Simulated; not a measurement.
Cell and atoms:

```xyz
2
Lattice="3.1470 0.0000 0.0000 0.0000 3.1470 0.0000 0.0000 0.0000 3.1470" Properties=species:S:1:pos:R:3 pbc="T T T"
Zn    1.5735    1.5735    1.5735
Au    0.0000    0.0000    0.0000
```

Interpret the file: composition, symmetry and coordination.

Its composition is ZnAu. It belongs to space group Pm-3m (No. 221) and has a primitive cubic lattice. It belongs to the family called caesium chloride (CsCl, B2) type. The cell has 2 atoms, namely 1 Zn, 1 Au. The neighbours of Zn are eight Au in a cubic arrangement at 2.73 Å. Each Au atom is coordinated by eight Zn in a cubic arrangement at 2.73 Å. The bonds build a three-dimensional framework.

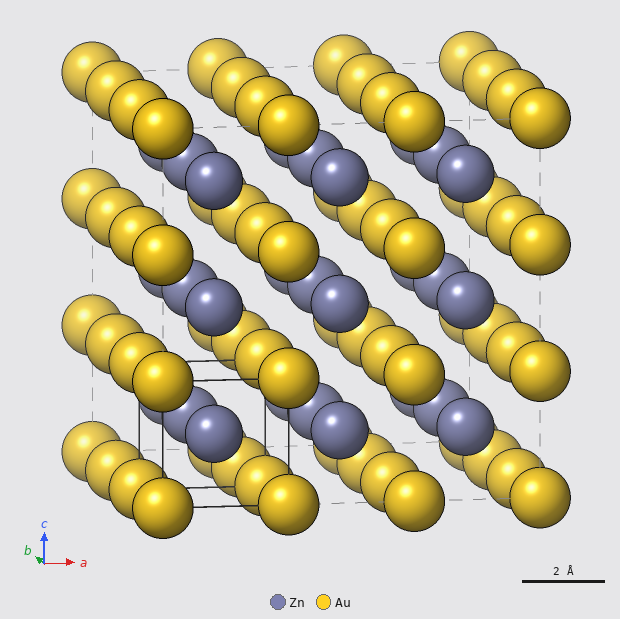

Spheres-only representation of a periodic structure, projected slightly off an axis. The drawing covers 3×3×3 cells, and the solid lines enclose one conventional unit cell.

Starting structure: a structure as deposited in the Crystallography Open Database. Earlier steps of the study may have refined or changed the cell and positions. It was run through an electronic-structure code as a DFT input.

At this level of theory the cell isn't at rest (compressed, at 5 GPa), so its distances can differ from those at equilibrium, the more so the softer the solid.

Run time: the run behind this (2 atoms in its input) took 4.4 s of wall time on one thread (processor not recorded). The program was a development build.
